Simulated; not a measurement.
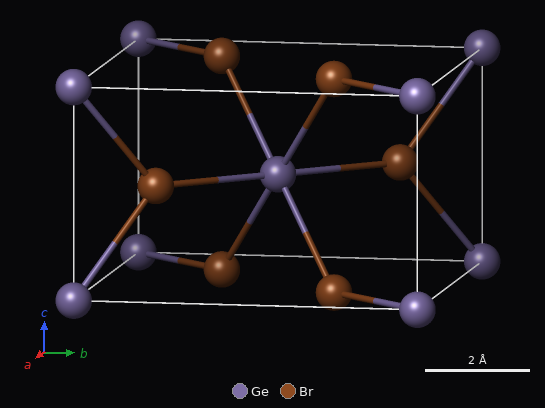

Crystal structure, ball-and-stick style, seen slightly off an axis. One conventional unit cell is framed, with atoms on its boundary repeated. Cell: a = 6.74 Å, b = 6.74 Å, c = 4.15 Å, α = 90.00°, β = 90.00°, γ = 90.00°.

Provenance: a structure listed in the Materials Project. Earlier steps of the study may have refined or changed the cell and positions. It was run through an electronic-structure code as a DFT input.

What structure is drawn here?

Answer. The stoichiometry is GeBr₂. Space group: P4_2/mnm (No. 136). Lattice: primitive tetragonal. Prototype: rutile. Content of the cell: 2 Ge, 4 Br (Z = 2). Ge bonds to six Br in an octahedral arrangement at about 2.8 Å. Each Br has three Ge at about 2.8 Å. The bonds build a three-dimensional framework.

Electronic-structure method: DFT PBEsol, scalar-relativistic, plane waves, PAW. Parameters: a kinetic-energy cutoff of 420 eV, a 4×4×8 sampling of the Brillouin zone, Gaussian smearing of 0.02 eV, no spin polarisation.

Classify it as metallic or gapped, with the value.

Answer. A semiconductor at this level, with a gap of 1.43 eV, indirect.

Give the Bader charge of each element.

Answer. Ge +0.97 e; Br -0.48 e.

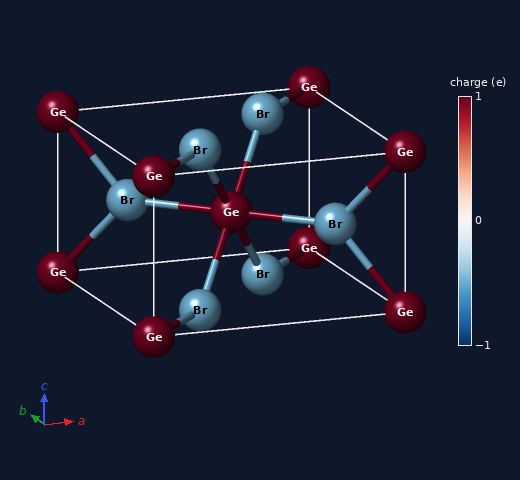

The atoms coloured by those charges. The run's cell of 6 atoms is drawn.

Can this geometry be taken as optimised?

Answer. No. The largest force is 0.05 eV/Å, on Br. The pressure is -2.0 GPa, so the cell would contract.

Run time: the PBEsol single point behind this (6 atoms in its input) took 1.8 min of wall time on one thread of Intel Xeon at 2.7 GHz, with a peak memory of 0.8 GiB. The command was `dft run input.yaml --threads 1 --pin off --max-ram 2560MiB --backend cpu --events-out ev --progress --plain --runs-dir out`. The host was shared with other jobs. The program was a development build.
